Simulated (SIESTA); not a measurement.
**Energy of Ni along an even scaling of the cell**

System: Ni (1 atom in the cell).
Method: Kohn-Sham DFT of a periodic cell, PBE, PseudoDojo 0.4 standard, converted to PSML, spin-polarised (SIESTA 5.4.2).

The 7 runs differ only in the geometry, by an even scaling of the cell at fixed fractional positions. The structure derives from a Materials Project entry.

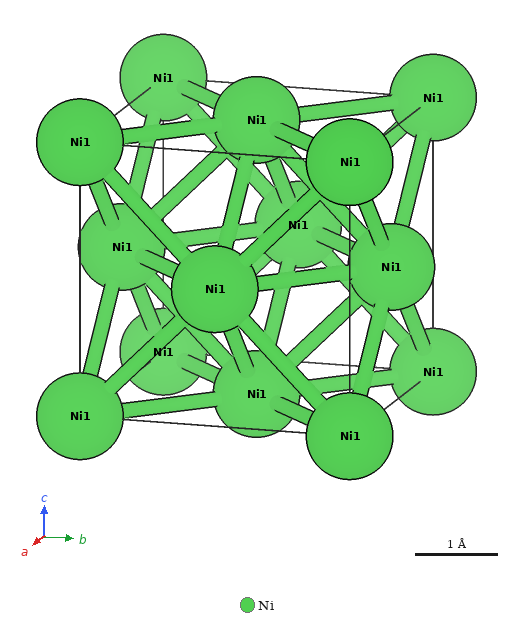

Figure 1. The structure of run 4 (ball-and-stick view of the cell 4 times as large as that of the calculation, set on its symmetry axes, seen slightly off an axis; atoms are numbered from 1 in the order of the input). An atom can appear more than once, as a periodic image.

### Input of run 4
```
SystemName                      Ni
SystemLabel                     Ni
NumberOfSpecies                 1
NumberOfAtoms                   1
%block ChemicalSpeciesLabel
  1  28 Ni
%endblock ChemicalSpeciesLabel

LatticeConstant                 1.0 Ang
%block LatticeVectors
     0.0000000000     1.7375729330     1.7375729330
     1.7375729330     0.0000000000     1.7375729330
     1.7375729330     1.7375729330     0.0000000000
%endblock LatticeVectors
AtomicCoordinatesFormat         Fractional
%block AtomicCoordinatesAndAtomicSpecies
     0.0000000000     0.0000000000     0.0000000000  1  Ni
%endblock AtomicCoordinatesAndAtomicSpecies

%block kgrid.MonkhorstPack
   13   0   0  0.0
    0  13   0  0.0
    0   0  13  0.0
%endblock kgrid.MonkhorstPack
XC.Functional                   GGA
XC.Authors                      PBE
PAO.BasisSize                   DZP
PAO.EnergyShift                 0.003 Ry
Mesh.Cutoff                     800 Ry
Spin                            polarized
%block DM.InitSpin
    1   1.000
%endblock DM.InitSpin
OccupationFunction              FD
ElectronicTemperature           0.05 eV
MaxSCFIterations                200
SCF.MustConverge                false
SCF.Mixer.Method                Pulay
SCF.Mixer.Weight                0.1
SCF.Mixer.History               10
SCF.DM.Tolerance                5.0e-05
SCF.H.Tolerance                 1.0e-03 eV
WriteForces                     true
Charge.Mulliken                 end
Charge.Hirshfeld                end
Charge.Voronoi                  end
SaveRho                         true
SaveElectrostaticPotential      true
%block PAO.Basis
  Ni 5
  n=3 0 2
    2.432 0.000
  n=4 0 2
    7.095 0.000
  n=3 1 2
    2.716 0.000
  n=4 1 1
    7.095
  n=3 2 2
    4.466 0.000
%endblock PAO.Basis
```

Command:
```bash
siesta < Ni.fdf > Ni.out 2>&1
```

Lattice vectors (Å) and fractional positions of run 4:
```
   0.000000    1.737573    1.737573
   1.737573    0.000000    1.737573
   1.737573    1.737573    0.000000
Ni  0.000000  0.000000  0.000000
```

Run 2 has the same physical settings and fractional positions; its lattice vectors (Å) are:
```
   0.000000    1.714089    1.714089
   1.714089    0.000000    1.714089
   1.714089    1.714089    0.000000
```

### Results, with one run withheld

```tsv
run	volume per atom (Å³)	free energy per atom, from the lowest run given (meV)	pressure (GPa)
1	9.862	69.06	25.28
2	10.072	?	?
3	10.282	22.21	12.72
4	10.492	8.25	8.40
5	10.702	0.84	3.24
6	10.912	0.00	−1.71
7	11.122	5.03	−5.33
```

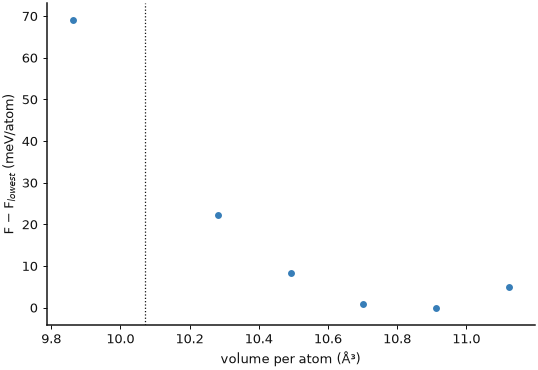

Figure 2. Free energy per atom of the runs given; the dotted line marks run 2.

What should run 2 give?

A cubic polynomial in V^(−2/3) (the Birch–Murnaghan form), fitted to the 6 runs given, misses them by at most 0.13 meV per atom. With x = V^(−2/3) − 0.20791 Å⁻², it reads F = 5.6985 + 3218 x + 4.0193e+05 x² − 4.487e+06 x³ (meV per atom). At run 2 it gives 42.41 meV per atom, and the run itself gives 41.34. The slope of the fit gives a pressure −dF/dV of 17.91 GPa there, and the run prints 17.26 GPa. The two needn't agree exactly: the fit is approximate, and the printed stress carries an error of its own. The fit has its minimum at 10.842 Å³ per atom, where V d²F/dV² gives 248 GPa: the bulk modulus at this level, since symmetry fixes the shape and the positions. The fit misses that run by 1.07 meV per atom.

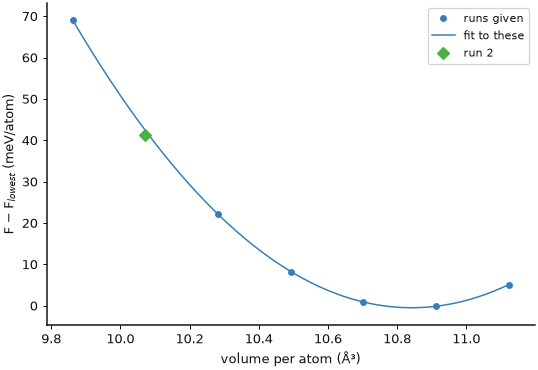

Figure 3. The fit and the withheld run.

### Some lines of the output (run 2)
```
[...]
outcell: Cell volume (Ang**3)        :     10.0723
stepf: Fermi-Dirac step function
siesta: Etot    =     -4564.240245
siesta: FreeEng =     -4564.252328
        iscf     Eharris(eV)        E_KS(eV)     FreeEng(eV)     dDmax    Ef(eV) dHmax(eV)
siesta: E_KS(eV) =            -4565.3717
siesta: E_KS - E_eggbox =     -4565.3717
siesta: Etot    =     -4565.371708
siesta: FreeEng =     -4565.383788
siesta:         Fermi =      -5.022188
siesta: Cell volume =         10.072340 Ang**3
    Orbital volume contribution        =           0.750069 eV
```

Notes: Points of doubt noted for this run: mulliken charges of long orbitals. With a small basis of atomic orbitals these values can differ much from converged plane-wave results.

Time and hardware: 7 timed runs behind this (PBE single point) needed 34 to 40 s of wall time each (median 38 s), on one thread of Intel Xeon 6975P-C (Granite Rapids). Launch command of the longest: `siesta Ni.fdf > Ni.out 2>&1`. The hosts were shared with other jobs, which can slow a run.
